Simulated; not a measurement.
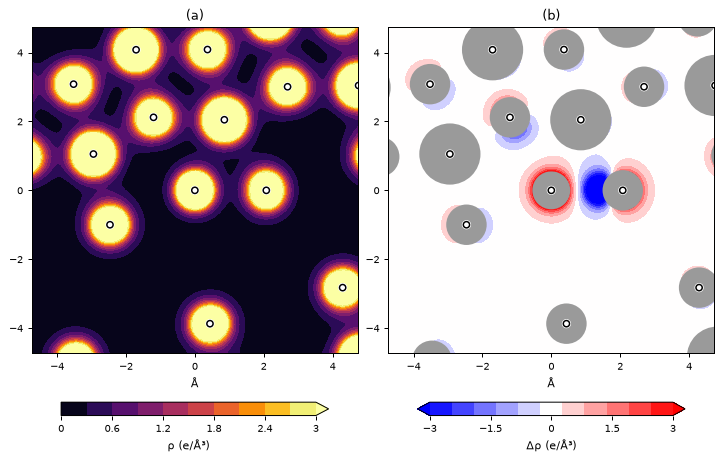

A point defect in SnO2, in a 48-site supercell (relaxed): (a) valence pseudo-density and (b) its difference from the perfect crystal, on a plane through the defect site (centre) and two of its neighbours; periodic copies of the defect may show near the edges. Circles mark nuclei; grey discs cover the cores in (b).

Host space group I4_1/amd; k mesh 2×2×1, Gaussian smearing of 0.05 eV; spin-polarised. The host cell comes from a database of computed structures, not from a measurement. Periodic copies of the defect are only 8.1 Å apart, so its states may overlap. The defect started at one place with small seeded moments; other sites and spin states weren't tried.

All numbers below come from an electronic-structure code, DFT PBE, scalar-relativistic, plane waves, PAW.

Question: Which defect is it: interstitial F, an oxygen vacancy or interstitial Li?

Answer: Interstitial F: the cell holds an extra atom off the host sites. Counted by group (filled d shells left out), the cell holds 7 valence electrons more than the perfect one, and a moment of 1.0 μB.

Run times: 3 timed runs behind this (inputs of 48 to 49 atoms) took 5.3 s to 3.5 min of wall time each, on 4 threads of Intel Xeon 6975P-C (Granite Rapids). The machines were shared, so the times are rough. The program was a development build.
